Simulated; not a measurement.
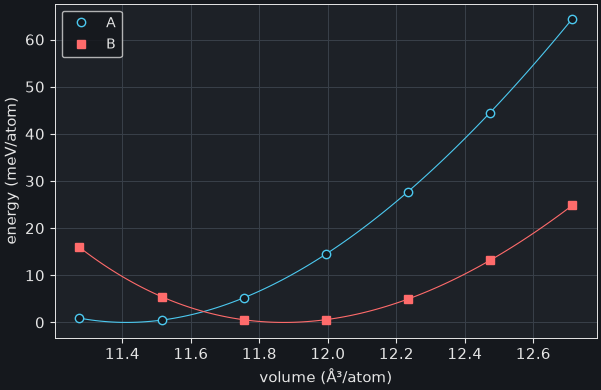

The figure compares two calculations of the energy against volume, each curve from its own zero. The first is for Cu, space group Cmcm (No. 63).

The cell holds 2 atoms.

Calculation: all-electron LAPW DFT, no spin polarisation; energies at scaled volumes of the given cell, shape and fractions fixed, counted from the fit's minimum, third-order Birch-Murnaghan fit. Level: LDA.

```tsv
setting	value
k mesh	11×11×11
occupations	Fermi–Dirac
smearing width	0.05 eV
potentials	all electron LAPW, scalar relativistic
program settings	basis error eV/atom 0.001
```

In the second, the level changes from LDA to PBEsol.

**Which of A and B is the second calculation, and what did the change do?**

B. The equilibrium volume rises from 11.41 to 11.87 Å³/atom (+4.0 %) and the bulk modulus falls from 173 to 153 GPa (−12 %).

For both, limits of the calculation: the atomic fractions, and in a volume scan the shape, are frozen while scaling, which makes layered, chain and framework solids too stiff.

V0 and the bulk modulus come from third-order Birch–Murnaghan fits.

Wall-clock times with 2 atoms in the input: PBEsol equation of state, 11 min; LDA equation of state, 13 min. They ran on one thread of Intel Xeon at 2.5 GHz (Skylake/Cascade Lake). This isn't a like-for-like benchmark. The hosts were shared, and the program was a development build.
